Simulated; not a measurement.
**Run report: Zr$_{9}$CoO$_{20}$ (charge −1), geometry relaxation (part 1 of 2)**

System: Zr$_{9}$CoO$_{20}$ (defect cell, 30 atoms in the cell, total charge −1).
Method: DFT, PBE, plane waves, PAW, spin-polarised.

The structure derives from a Materials Project entry. Some settings of this run were made unusual or wrong on purpose. Figures and captions count atoms from 1; the log counts them from 0 in places.

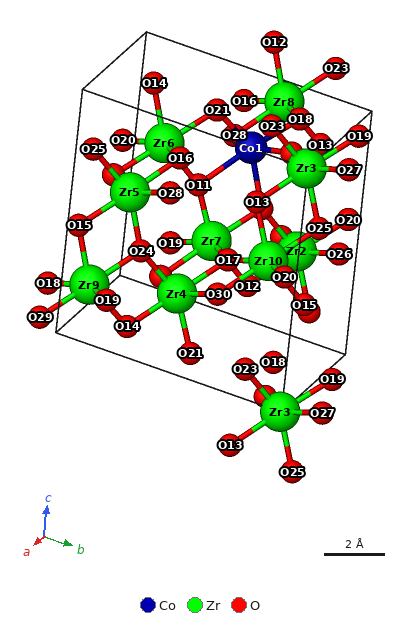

**Figure 1.** The starting structure (ball-and-stick view of the cell of the calculation, seen slightly off an axis; bonded neighbours outside the cell are drawn too; atoms are numbered from 1 in the order of the input). Near neighbours in the crystal (not all of them lie inside the picture): Co has 6 O at 1.90 to 2.30 Å; Zr has 6 O at 2.00 to 2.23 Å; O has 1 Co at 1.90 to 2.30 Å and 2 Zr at 2.00 to 2.23 Å; O has 3 Zr at 2.06 to 2.21 Å.

Input file:
```yaml
crystal:
  lattice:
    - [-2.0155992981, -6.0467978943, -5.3802048056]
    - [6.0467978943, -2.0155992981, 5.3802048056]
    - [-6.0467978943, 2.0155992981, 5.3802048056]
  atoms:
    - { symbol: Co, position: [0.4032517008, 0.600221123, 0.8155484461], spin: 2.0 }
    - { symbol: Zr, position: [0.202897552, 0.7949561728, 0.4050361718] }
    - { symbol: Zr, position: [-0.0064410607, -0.00723229, -0.0027878078] }
    - { symbol: Zr, position: [0.5924204475, 0.39861481, 0.1948630583] }
    - { symbol: Zr, position: [0.8047887309, 0.2029417358, 0.5973845341] }
    - { symbol: Zr, position: [0.4964382271, 0.2508878797, 0.7423372576] }
    - { symbol: Zr, position: [0.2991782342, 0.4494997152, 0.3584877271] }
    - { symbol: Zr, position: [0.1016658648, 0.64643594, 0.9478753603] }
    - { symbol: Zr, position: [0.694201375, 0.0453531755, 0.1402935072] }
    - { symbol: Zr, position: [0.8975763523, 0.8484073054, 0.5472929499] }
    - { symbol: O, position: [0.3985853085, 0.3906205376, 0.5929469198] }
    - { symbol: O, position: [0.200811283, 0.598644562, 0.2003398288] }
    - { symbol: O, position: [-0.0021005281, 0.7949022286, 0.7959055697] }
    - { symbol: O, position: [0.5938124766, 0.2010008322, 0.9953695922] }
    - { symbol: O, position: [0.7975480938, 0.9972017175, 0.3928482733] }
    - { symbol: O, position: [0.8011226118, 0.399147681, 0.8014571514] }
    - { symbol: O, position: [0.5975682456, 0.6007399598, 0.400169587] }
    - { symbol: O, position: [0.3987598733, 0.7939791198, -0.0050626755] }
    - { symbol: O, position: [-0.0041876109, 0.199842954, 0.1977194637] }
    - { symbol: O, position: [0.1985042837, -0.0019124011, 0.6012849939] }
    - { symbol: O, position: [0.4936692213, 0.4593880374, 0.9452547179] }
    - { symbol: O, position: [0.2996768468, 0.6487435571, 0.5563623548] }
    - { symbol: O, position: [0.1008409578, 0.8496265425, 0.1507320421] }
    - { symbol: O, position: [0.6929775639, 0.2488419355, 0.3452453253] }
    - { symbol: O, position: [0.8996081035, 0.0491526051, 0.7470235087] }
    - { symbol: O, position: [0.4990353456, 0.0488706552, 0.5471230768] }
    - { symbol: O, position: [0.2963403228, 0.2479312131, 0.1462838796] }
    - { symbol: O, position: [0.0965786515, 0.4466823719, 0.7431658469] }
    - { symbol: O, position: [0.6978597523, 0.8490778562, 0.9435326241] }
    - { symbol: O, position: [0.8958390831, 0.6466859722, 0.344536384] }
  host:
    lattice:
      - [-2.0155992981, 2.0155992981, 5.3802048056]
      - [2.0155992981, -2.0155992981, 5.3802048056]
      - [2.0155992981, 2.0155992981, -5.3802048056]
    atoms:
      - { symbol: Zr, position: [0.0, 0.0, 0.0] }
      - { symbol: Zr, position: [0.75, 0.25, 0.5] }
      - { symbol: O, position: [0.7988187034, 0.7988187034, 0.0] }
      - { symbol: O, position: [0.2011812966, 0.2011812966, 0.0] }
      - { symbol: O, position: [0.9511812966, 0.4511812966, 0.5] }
      - { symbol: O, position: [0.5488187034, 0.0488187034, 0.5] }
total_charge: -1
basis:
  ecutwfc: 420
  xc_grid: 2
kpoints:
  mp_grid: { grid: [2, 2, 2], shift: [0.5, 0.5, 0.5] }
hamiltonian:
  xc: pbe
scf:
  occupations: { method: gaussian, width: 0.01 }
  max_iter: 50
output:
  forces: true
  eigenvalues: true
magnetization:
  spin_polarized: true
  initial_magnetization: 15
relax:
  adjacent_minimum: "off"
  f_tol: 0.025
  max_steps: 45
```

Launch command:
```bash
dft run input.yaml --threads 4 --pin off --max-ram 10240MiB --backend cpu --events-out ev --progress --plain --runs-dir out
```

What the program printed:
```
The last accepted step is kept in [file] (removed where the run ends without a failure and the disk answers)
Engine: dft, x86_64-unknown-linux-gnu
Pseudopotentials: kind: paw
Pseudopotential: Co, paw, valence charge 17, recommended cutoff 420 eV (normal), Co.paw
Pseudopotential: Zr, paw, valence charge 12, recommended cutoff 420 eV (normal), Zr.paw
Pseudopotential: O, paw, valence charge 6, recommended cutoff 420 eV (normal), O.paw
Functional definition: PBE
  parameter kappa = 0.804
  parameter beta = 0.06672455060314922
  exchange = pbe_x(kappa = kappa, mu = beta*pi^2/3)
  correlation = pbe_c(beta = beta)
Crystal: 30 atoms, lattice volume = 437.157 Å³
Basis set: ecut = 420 eV, 8469 PW (Γ), exchange–correlation on 120×120×120 points (8 copies of the dense FFT grid, shifted against one another)
Bands: 161, of which v1, the nominal top of the filled ones, is band 123 counted from 1 (122 counted from 0)
Symmetry: 1 space group operations
Space group: P1 (ITA 1), of the structure as read, at distance tolerance 7.6e-5 Å
Magnetic group: BNS 1.1 (UNI 1), of the structure as read, at distance tolerance 7.6e-5 Å
k-points: 4 of 8 (time reversal used)
Non-local potential: Co, projectors of the file, l = 0: 3, l = 1: 2, l = 2: 3, l = 3: 1
Non-local potential: Zr, projectors of the file, l = 0: 3, l = 1: 2, l = 2: 2, l = 3: 2
Non-local potential: O, projectors of the file, l = 0: 2, l = 1: 2, l = 2: 1
PAW form: soft (Blöchl's): semilocal exchange-correlation on the pseudo side does not see the compensation charge
PAW one-centre angular grid: Co, 590 points (default); XC on 64 Gauss nodes
PAW one-centre angular grid: Zr, 590 points (default); XC on 64 Gauss nodes
PAW one-centre angular grid: O, 110 points (default); XC on 64 Gauss nodes
Initial density: superposition of atomic densities (chi_scale 0.1, normalization cell, long waves kept (reshape's long-wave potential 0.05 eV rms))
Starting moments: Σ|m| = 15 μB on 30 of 30 sites
Initial wavefunctions: pseudopotential atomic-orbital guess
Functional: x = pbe(κ = 0.804, μ = 0.2195149727645171), c = pbe(β = 0.06672455060314922)
SCF iter   1: F=—  HF=-54119.899900 eV  |F-HF|=—  |Δ(HF+E_count)|=         —  Δρ=5.10e-2 (↑5.10e-2 ↓3.80e-2)  dr2=1.90e1  dr2_m=3.89e0  M=4.000 μB ∫|m|=4.492 μB  β_m=0.30  ethr=3.10e-3  ⟨swp⟩=4.6  Hψ=4078  notcnv=0  defer=72
Mixer restart at iter 1: flushing history
preconditioner: auto → Resta (q_TF=auto, 2.479 Å⁻¹)  ε∞=5.9  [insulator: Δε(μ)=0.043 eV  Ē_g=10.318 eV  σ=0.010 eV  W_gap=1.00  n_scr=104 (ndim 8)  ℏωp=22.9 eV  f_vac=0.004  D(μ)=0.28/eV (n_scr^D=0)  ε∞_Penn≈5.9]
spin=Collinear: Resta preconditioning applied to the charge; magnetization (m = ρ↑ − ρ↓) channel mixes plain (no charge-response kernel on spin).
SCF iter   2: F=—  HF=-54133.194516 eV  |F-HF|=—  |Δ(HF+E_count)|=    1.33e1  Δρ=3.47e-2 (↑2.76e-2 ↓3.47e-2)  dr2=7.26e0  dr2_m=2.65e0  M=3.996 μB ∫|m|=4.434 μB  β_m=0.50  ethr=3.10e-3  ⟨swp⟩=2.0  Hψ=2547  notcnv=0  defer=221
SCF iter   3: F=—  HF=-54158.202292 eV  |F-HF|=—  |Δ(HF+E_count)|=    2.50e1  Δρ=1.64e-2 (↑1.60e-2 ↓1.64e-2)  dr2=2.52e0  dr2_m=5.89e-1  M=4.000 μB ∫|m|=4.279 μB  β_m=0.68  ethr=2.95e-3  ⟨swp⟩=2.1  Hψ=1806  notcnv=0  defer=222
SCF iter   4: F=—  HF=-54165.148978 eV  |F-HF|=—  |Δ(HF+E_count)|=    6.95e0  Δρ=1.69e-2 (↑8.36e-3 ↓1.69e-2)  dr2=1.57e0  dr2_m=1.39e-1  M=4.000 μB ∫|m|=4.137 μB  β_m=0.66  ethr=1.03e-3  ⟨swp⟩=2.6  Hψ=2572  notcnv=0  defer=222
SCF iter   5: F=—  HF=-54165.035909 eV  |F-HF|=—  |Δ(HF+E_count)|=   1.13e-1  Δρ=3.46e-3 (↑2.78e-3 ↓3.46e-3)  dr2=1.01e-1  dr2_m=1.05e-2  M=4.000 μB ∫|m|=4.086 μB  β_m=0.83  ethr=6.38e-4  ⟨swp⟩=2.5  Hψ=2567  notcnv=0  defer=222
SCF iter   6: F=—  HF=-54165.154862 eV  |F-HF|=—  |Δ(HF+E_count)|=         —  Δρ=1.71e-3 (↑8.51e-4 ↓1.71e-3)  dr2=1.80e-2  dr2_m=2.70e-3  M=4.000 μB ∫|m|=4.064 μB  β_m=0.83  ethr=4.12e-5  ⟨swp⟩=2.4  Hψ=2077  notcnv=0  defer=222
Mixer restart at iter 6: flushing history
SCF iter   7: F=—  HF=-54165.185227 eV  |F-HF|=—  |Δ(HF+E_count)|=   3.04e-2  Δρ=7.01e-4 (↑7.01e-4 ↓5.05e-4)  dr2=3.14e-3  dr2_m=3.72e-4  M=4.000 μB ∫|m|=4.064 μB  β_m=0.87  ethr=7.33e-6  ⟨swp⟩=2.0  Hψ=2354  notcnv=0  defer=222
SCF iter   8: F=—  HF=-54165.186352 eV  |F-HF|=—  |Δ(HF+E_count)|=   1.12e-3  Δρ=7.85e-4 (↑3.27e-4 ↓7.85e-4)  dr2=4.17e-3  dr2_m=2.65e-4  M=4.000 μB ∫|m|=4.064 μB  β_m=0.87  ethr=1.28e-6  ⟨swp⟩=2.0  Hψ=2354  notcnv=0  defer=222
SCF iter   9: F=—  HF=-54165.186908 eV  |F-HF|=—  |Δ(HF+E_count)|=   5.56e-4  Δρ=7.49e-4 (↑3.54e-4 ↓7.49e-4)  dr2=2.95e-3  dr2_m=2.03e-4  M=4.000 μB ∫|m|=4.065 μB  β_m=0.65  ethr=1.28e-6  ⟨swp⟩=2.2  Hψ=2456  notcnv=0  defer=222
SCF iter  10: F=—  HF=-54165.186721 eV  |F-HF|=—  |Δ(HF+E_count)|=   1.87e-4  Δρ=3.33e-4 (↑1.19e-4 ↓3.33e-4)  dr2=5.65e-4  dr2_m=5.51e-5  M=4.000 μB ∫|m|=4.065 μB  β_m=0.82  ethr=1.20e-6  ⟨swp⟩=2.0  Hψ=2288  notcnv=0  defer=222
SCF iter  11: F=—  HF=-54165.186806 eV  |F-HF|=—  |Δ(HF+E_count)|=   8.45e-5  Δρ=7.21e-5 (↑4.76e-5 ↓7.21e-5)  dr2=5.16e-5  dr2_m=1.24e-6  M=4.000 μB ∫|m|=4.065 μB  β_m=0.84  ethr=2.30e-7  ⟨swp⟩=2.0  Hψ=2288  notcnv=0  defer=222
SCF iter  12: F=—  HF=-54165.186830 eV  |F-HF|=—  |Δ(HF+E_count)|=   2.39e-5  Δρ=3.13e-5 (↑8.27e-6 ↓3.13e-5)  dr2=5.82e-6  dr2_m=6.56e-7  M=4.000 μB ∫|m|=4.065 μB  β_m=0.92  ethr=2.10e-8  ⟨swp⟩=2.0  Hψ=2288  notcnv=0  defer=222
SCF iter  13: F=-54165.186827 eV  HF=-54165.186831 eV  |F-HF|=3.87e-6  |Δ(HF+E_count)|=   1.57e-6  Δρ=2.78e-5 (↑7.74e-6 ↓2.78e-5)  dr2=4.46e-6  dr2_m=5.13e-7  M=4.000 μB ∫|m|=4.065 μB  ethr=2.36e-9  ⟨swp⟩=10.1  Hψ=5264  notcnv=0
SCF 1 converged in 13 iterations: F = -54165.186827 eV  dr2 = 4.46e-6
  greatest PAW one-centre occupation: 1.002 electrons in one spin orbital (limit 2), on the Co atom at site 0 (counted from 0), in its partial waves of l = 1
relax step   1: F+E_penalty+E_count = -54165.18682720 eV  Δ(F+E_penalty+E_count) = +0.000e0 eV  max|allowed force component| = 1.083e-2 eV/Å  Δτ_max = 0.0000 Å  (13 SCF iters, dr2 threshold 1.56e-5 eV, accepted)
Initial density: handed on by an earlier stage of this run
Starting moments: Σ|m| = 15 μB on 30 of 30 sites; this step starts from the density that it was given
Initial wavefunctions: those handed on with the density
iter 1 solved again at ethr=3.06e-10 eV; its pass at ethr=3.10e-3 eV (dr2=7.54e-7 eV) is discarded
SCF iter   1: F=—  HF=-54165.186831 eV  |F-HF|=—  |Δ(HF+E_count)|=         —  Δρ=8.78e-6 (↑7.04e-6 ↓8.78e-6)  dr2=7.54e-7  dr2_m=9.46e-9  M=4.000 μB ∫|m|=4.065 μB  β_m=0.65  ethr=3.06e-10  ⟨swp⟩=1.0  Hψ=3040  notcnv=0
preconditioner: auto → Resta (q_TF=auto, 2.479 Å⁻¹)  ε∞=3.7  [insulator: Δε(μ)=0.460 eV  Ē_g=16.027 eV  σ=0.010 eV  W_gap=1.00  n_scr=104 (ndim 8)  ℏωp=26.3 eV  f_vac=0.132  D(μ)=0.00/eV (n_scr^D=0)  ε∞_Penn≈3.7]
spin=Collinear: Resta preconditioning applied to the charge; magnetization (m = ρ↑ − ρ↓) channel mixes plain (no charge-response kernel on spin).
SCF iter   2: F=—  HF=-54165.186831 eV  |F-HF|=—  |Δ(HF+E_count)|=   7.87e-8  Δρ=4.57e-6 (↑4.57e-6 ↓2.49e-6)  dr2=1.01e-7  dr2_m=7.44e-9  M=4.000 μB ∫|m|=4.065 μB  β_m=0.41  ethr=3.06e-10  ⟨swp⟩=2.0  Hψ=2272  notcnv=0
SCF iter   3: F=—  HF=-54165.186831 eV  |F-HF|=—  |Δ(HF+E_count)|=   1.24e-8  Δρ=5.39e-6 (↑1.24e-6 ↓5.39e-6)  dr2=1.67e-7  dr2_m=3.26e-8  M=4.000 μB ∫|m|=4.065 μB  β_m=0.66  ethr=4.11e-11  ⟨swp⟩=2.0  Hψ=2272  notcnv=0
SCF iter   4: F=-54165.186831 eV  HF=-54165.186831 eV  |F-HF|=2.07e-8  |Δ(HF+E_count)|=   1.89e-8  Δρ=2.17e-6 (↑9.98e-7 ↓2.17e-6)  dr2=3.10e-8  dr2_m=1.83e-9  M=4.000 μB ∫|m|=4.065 μB  ethr=4.07e-11  ⟨swp⟩=2.1  Hψ=3666  notcnv=0
SCF 2 converged in 4 iterations: F = -54165.186831 eV  dr2 = 3.10e-8
relax step   2: F+E_penalty+E_count = -54165.18683067 eV  Δ(F+E_penalty+E_count) = -3.467e-6 eV  max|allowed force component| = 1.089e-2 eV/Å  Δτ_max = 0.0000 Å  (4 SCF iters, accepted)
```

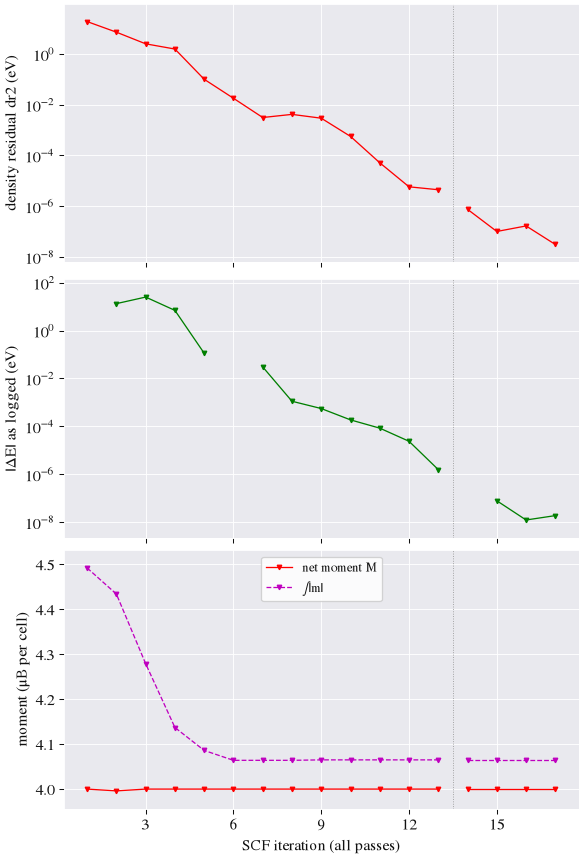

**Figure 2.** Convergence of the self-consistent field: density residual dr2, size of the energy change and magnetic moment against the SCF iteration. The dotted lines part the SCF passes of the relaxation: geometry steps, rejected trials and re-solves on a re-selected basis. The passes take 13 and 4 iterations. The net moment stays at 4.0 μB per cell.

```
SCF converged after 4 iterations
Magnetization: 4.0000 μB (125.0000 up, 121.0000 down)
Absolute magnetization: 4.0656 μB (∫|ρ↑−ρ↓|, with the PAW one-centre terms)
Spin contamination: 0.0058 ħ² per cell (⟨S²⟩ above its minimum at these occupations)
Per-site moments (μB) at R_I (Å): [(2.7778472635453597, 0.7831113675840949), (0.007104690069745611, 0.8474211842573772), (0.007794003876614029, 0.8414715257353019), (0.009568708327589283, 0.8510233177342013), (0.008184136765900902, 0.8378244015336924), (0.0032156578660265897, 0.826052314563822), (0.0018485558125982504, 0.8316980594751943), (0.0019074092977681783, 0.8553902625052839), (0.001951878851698479, 0.8553494321625995), (0.00014283599385278033, 0.8578424760243383), (0.06770287055439528, 0.826052314563822), (0.0054782001899610884, 0.8637239373445876), (0.0034654990220602186, 0.8630158406137234), (0.007956398154490433, 0.8688913561355207), (0.004036389760452249, 0.8652756853878509), (0.004581491190479717, 0.8587764211679971), (0.001837544874911956, 0.8580911203386115), (0.1531003699915371, 0.839040788843682), (0.0039531044017893785, 0.8565104582308921), (0.0023425156760553878, 0.8578424760243383), (0.2323127091947781, 0.7831113675840949), (0.09842880352230689, 0.8474211842573772), (0.005607329398264994, 0.8568531341007157), (0.007990850141223488, 0.8613377349824725), (0.0018599532508556177, 0.8642055440708445), (0.005387802958069972, 0.8612822751754778), (0.006597428942396815, 0.8510233177342013), (0.10233574640415562, 0.8378244015336924), (0.10027064895936817, 0.8414715257353019), (0.003263356087553291, 0.8643900103919948)]
Free energy (F): -54165.186831 eV
Harris-Foulkes:  -54165.186831 eV  (|F-HF|=2.07e-8)
Internal energy: -54165.186831 eV  (E = F + TS)
E sigma→0 (E₀):  -54165.186831 eV
Fermi energy:    7.736769 eV
--- Per-component energies (eV) ---
  E_band       = -2022.876889
  E_kinetic    = 6962.631786
  E_local      = -20325.199710  (includes V_loc(G=0)·N_el)
  E_nonlocal   = 2096.540758
  E_hartree    = 7484.809143
  E_xc         = -3105.947542
  E_vxc        = -3826.109803  (∫ρ·V_xc dr)
  E_paw        = -31247.277048  (= ΣΔE_a)
  E_vpaw       = -1900.411933  (= ΣTr[D̂ρ^β])
  E_aug_tail   = 0.049609  (compensation charges beyond the density's cutoff)
  E_ewald      = -16030.793828
  E_smearing   = -0.000000  (= −TS)
  E_closure    = -0.000000  (closes the sum)
  E_deformation_potential = -15.857013  (in the stress; not in F)
  Σ components = -54165.186831   (vs F -54165.186831, Δ=0.00e0)
--- Forces (eV/Å), atoms counted from 1 ---
  atom   1  Co     0.00482252    -0.00074234     0.00740031
  atom   2  Zr    -0.01089383    -0.00033098    -0.00685232
  atom   3  Zr    -0.00171789     0.00882647     0.00433526
  atom   4  Zr     0.00315203     0.00137498    -0.00588289
  atom   5  Zr     0.00040831    -0.00813818     0.00199084
  atom   6  Zr    -0.00270862    -0.00106344    -0.00089630
  atom   7  Zr     0.00772151    -0.00026254    -0.00009073
  atom   8  Zr    -0.00235041     0.00053660    -0.00439839
  atom   9  Zr     0.00020091    -0.00169001    -0.00452991
  atom  10  Zr     0.00011587    -0.00024121    -0.00017747
  atom  11  O     -0.00003236    -0.00069428    -0.00293743
  atom  12  O      0.00254007     0.00078632    -0.00227474
  atom  13  O      0.00036092     0.00174461     0.00194518
  atom  14  O      0.00074843    -0.00113127     0.00210972
  atom  15  O     -0.00057835    -0.00081634     0.00120480
  atom  16  O     -0.00117909     0.00518625     0.00206672
  atom  17  O     -0.00004539    -0.00052420    -0.00066020
  atom  18  O     -0.00021406     0.00029004    -0.00155958
  atom  19  O     -0.00022539    -0.00317419     0.00121042
  atom  20  O      0.00004184    -0.00066706    -0.00001165
  atom  21  O     -0.01002099     0.00038662     0.00023025
  atom  22  O      0.00187780     0.00017839     0.00187277
  atom  23  O      0.00372371     0.00047136    -0.00035053
  atom  24  O     -0.00052339     0.00018122    -0.00145482
  atom  25  O     -0.00121666    -0.00073246     0.00270913
  atom  26  O     -0.00002513    -0.00302668     0.00587040
  atom  27  O      0.00294717     0.00112701     0.00069064
  atom  28  O      0.00008066     0.00161449    -0.00085033
  atom  29  O      0.00091321    -0.00131850    -0.00260668
  atom  30  O      0.00207826     0.00184611     0.00190863
  max |Σ_I F_I| component: 1.11e-5 eV/Å
--- Band table (eV; the first three rows and the last of 8) ---
```

Timing: the run behind this (30 atoms in its input) took 28 s of wall time on 4 threads of Intel Xeon 6975P-C (Granite Rapids), with a peak memory of 1.9 GiB. The machine was shared, so the time is rough. The program was a development build.
